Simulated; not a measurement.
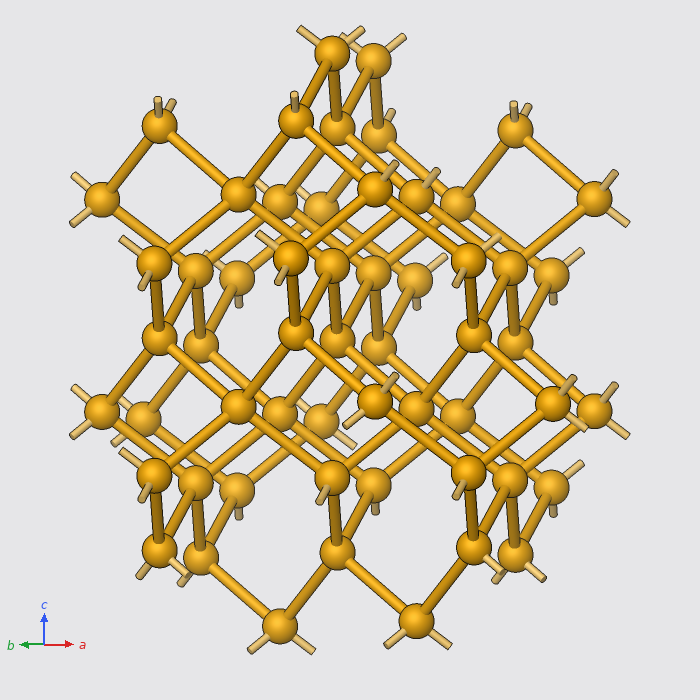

The picture shows a finite piece of the underlying net of a crystal structure, nodes on the atoms' positions. Nodes are coloured by topological kind. Edges to nodes outside the piece are drawn as stubs.

Describe the net.

A uninodal 4-connected, three-periodic net. It is the qtz net, known from quartz.

Give point symbol and coordination sequence.

6⁴·8², sequence 4, 12, 30, 52, 80.

Where the net comes from. The compound is GeO2 (space group P3_121, No. 152), taken as coordinates from a relaxation with DFT PBEsol, scalar-relativistic, plane waves, PAW. Bonds are taken as Ge–O below 2 Å. Simplification: prune 0- and 1-connected atoms, fold 2-connected ones into links. Ge is a 4-connected node. O becomes part of the edges.

A run of the PBEsol cell relaxation behind this (9 atoms in its input) took 29 s of wall time on 2 threads of Intel Xeon 6975P-C (Granite Rapids), with a peak memory of 0.57 GiB. The host was shared with other jobs. The program was a development build.
